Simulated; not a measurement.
NaNbO3

The calculation's input:

```
crystal:
  lattice:
    - [3.8105432044, 0.0, 0.0]
    - [0.0, 3.8105432044, 0.0]
    - [0.0, 0.0, 3.8105432044]
  atoms:
    - { symbol: Na, position: [0.0, 0.0, 0.0] }
    - { symbol: Nb, position: [0.5, 0.5, 0.5] }
    - { symbol: O, position: [0.5, 0.5, 0.0] }
    - { symbol: O, position: [0.0, 0.5, 0.5] }
    - { symbol: O, position: [0.5, 0.0, 0.5] }
basis:
  ecutwfc: 520.0
kpoints:
  mp_grid: { grid: [8, 8, 8] }
hamiltonian:
  xc: pbe
scf:
  occupations: { method: gaussian, width: 0.05 }
output:
  forces: true
  stress: true
  eigenvalues: true
  write_density: true
  write_potential: true
  elf: true
  volumetric_format: npy
```

Run with:

```sh
dft run input.yaml --threads 1 --pin off --max-ram 2048MiB --backend cpu --events-out ev --progress --plain --runs-dir out
```

Below, planes, directions and counts refer to the conventional cell (a = 3.81 Å, b = 3.81 Å, c = 3.81 Å, α = 90.00°, β = 90.00°, γ = 90.00°).

Space group Pm-3m; computed pressure about 31 GPa in this cell.

These are results of an electronic-structure code, DFT PBE, scalar-relativistic, plane waves, PAW, not measurements.

The density is the valence pseudo-density of a PAW calculation; it isn't the true density close to the nuclei.

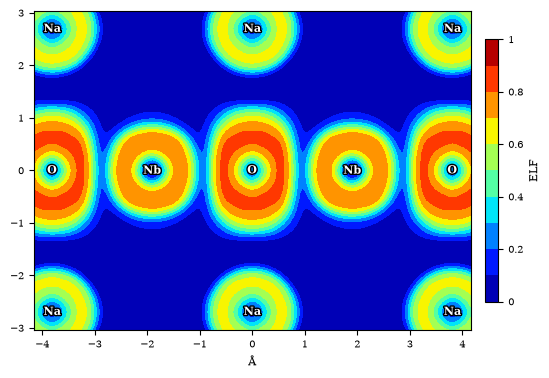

Figure 1. Electron localisation function on the (11̄0) plane of the conventional cell.

Describe what can be read from this map.

The section cuts through Na, Nb and O sites.
Nb–O (1.91 Å): the ELF peaks at about 0.80 in the valence shell of O, 0.5 Å from its nucleus, and drops to about 0.25 between the two atoms: no localised pair shows between them.
Na–O (2.69 Å): the ELF is about 0.10 at the midpoint: an ionic contact with no shared pair.
The features right at Na and Nb lie inside the PAW spheres, where the map follows smoothed inner orbitals and isn't to be read closely.

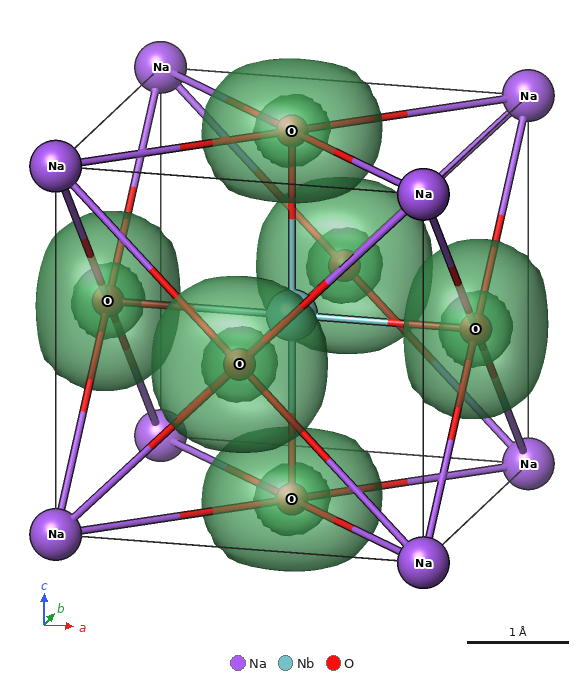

Figure 2. Isosurface of the electron localisation function at 0.7 (green), seen slightly off an axis. Core shells and regions of very low density are left out. Sticks mark near contacts.

What do the ELF domains correspond to?

The ELF exceeds this value in three regions wrapped around O (the valence shell of each), counted in one cell of 5 atoms. Any copies at cell faces, edges or corners count once.

Does the calculation make it a metal, or give it a gap?

It is gapped, with a Kohn–Sham gap of 1.9 eV on the k-point mesh, an upper bound to the gap of this method.

Cost: the PBE single point behind this (5 atoms in its input) took 9.5 s of wall time on one thread of Intel Xeon Platinum 8259CL (Skylake/Cascade Lake), with a peak memory of 0.48 GiB. The host was shared with other jobs. The program was a development build.
